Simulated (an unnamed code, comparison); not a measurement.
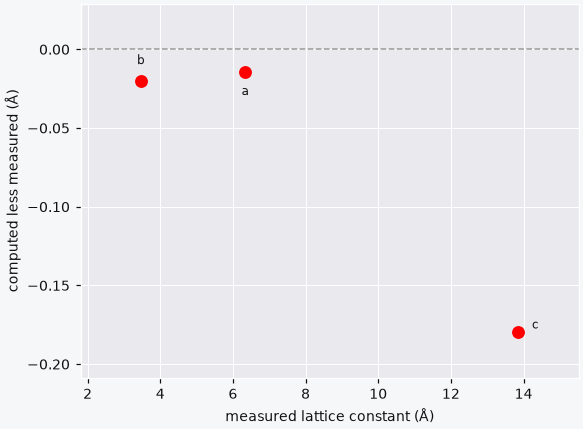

The plot gives the computed comparison of calculated and measured values of the lattice constant for MoTe₂ (monoclinic 1T'), space group P2_1/m (No. 11). The deviations are plotted against the measured values.

How it was computed, with the unnamed code: density functional and related methods for the ideal system with static nuclei, beside a published experiment.

- method: PBEsol
- wave cutoff: 420 eV
- k mesh: 6x10x4

The measurement: X-ray pair distribution function refinement; powder.

Question: How well does the calculation follow the measurement?

Answer: The mean deviation, computed less measured, is −0.07 Å and the mean absolute deviation 0.07 Å; every computed value is too low.

Question: Which value is missed most?

Answer: The largest miss is that of c: 13.67 computed against 13.85 Å measured.

Keep in mind: about the measurement of a: from a PDF fit at 300 K, no uncertainty given; same cell edge in the same P2_1/m setting; measured at 300 K, computed with static nuclei; about the measurement of b: from a PDF fit at 300 K, no uncertainty given; same cell edge along the unique axis; measured at 300 K, computed with static nuclei; about the measurement of c: from a PDF fit at 300 K, no uncertainty given; same cell edge along the stacking direction; measured at 300 K, computed static, and sensitive to how dispersion is treated.

Notes kept with the whole set of runs made for this paper; some concern runs or levels that aren't shown here:
- Cells, moduli and phonons were computed without spin-orbit coupling.
- Plain PBE (with or without D3, U or spin-orbit coupling) is not among the levels shown.

Cost: 7 of the runs behind this (unnamed code; inputs of 12 atoms) took 11 s to 9.5 min of wall time each (median 1.8 min), on 8 threads of AMD EPYC 7R43 (Zen 3) or Intel Xeon at 2.5 GHz (Skylake/Cascade Lake). Among them: PBEsol single point, 15 s; PBEsol cell relaxation, 5.2 min. Launch command: `dft run input.yaml --threads 8 --pin off --max-ram 22528MiB --backend cpu --events-out ev --progress --plain --runs-dir out`. Each time covers all that its run computed. The hosts were shared with other jobs. The unnamed code was a development build.
